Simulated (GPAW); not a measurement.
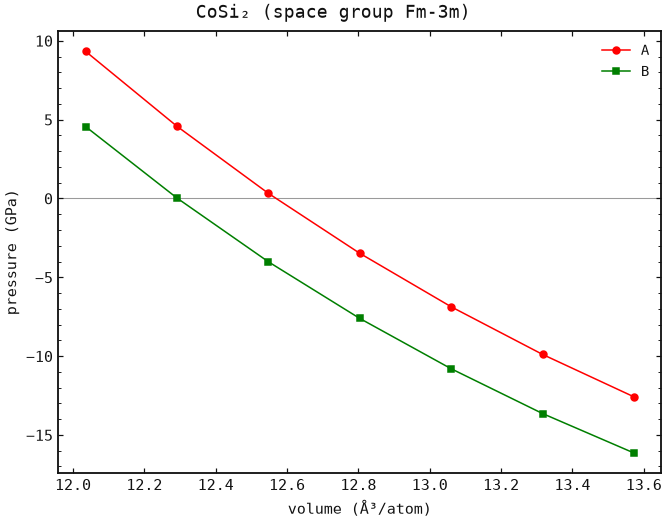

The picture above shows the pressure against volume, with one curve for each functional, for CoSi₂ (space group Fm-3m). The labels are replaced by letters. In alphabetical order the cases are: LDA; PBEsol.

Method: PAW DFT in plane waves, on a grid or in atomic orbitals, collinear spins; energies at scaled volumes of the given cell, shape and fractions fixed, counted from the fit's minimum, third-order Birch-Murnaghan fit (GPAW 26.7.0). All runs: collinear spin.

k mesh 9×9×9; occupations Fermi–Dirac; smearing width 0.05 eV; wave cutoff 600 eV.

**Which letter stands for which functional?**

A: PBEsol; B: LDA.

Run times: of two timed runs behind this (inputs of 3 atoms), the shorter needed 3.9 min of wall time and the longer 4.1 min, on one thread of AMD EPYC 7R13 (Zen 3). The hosts were shared with other jobs.
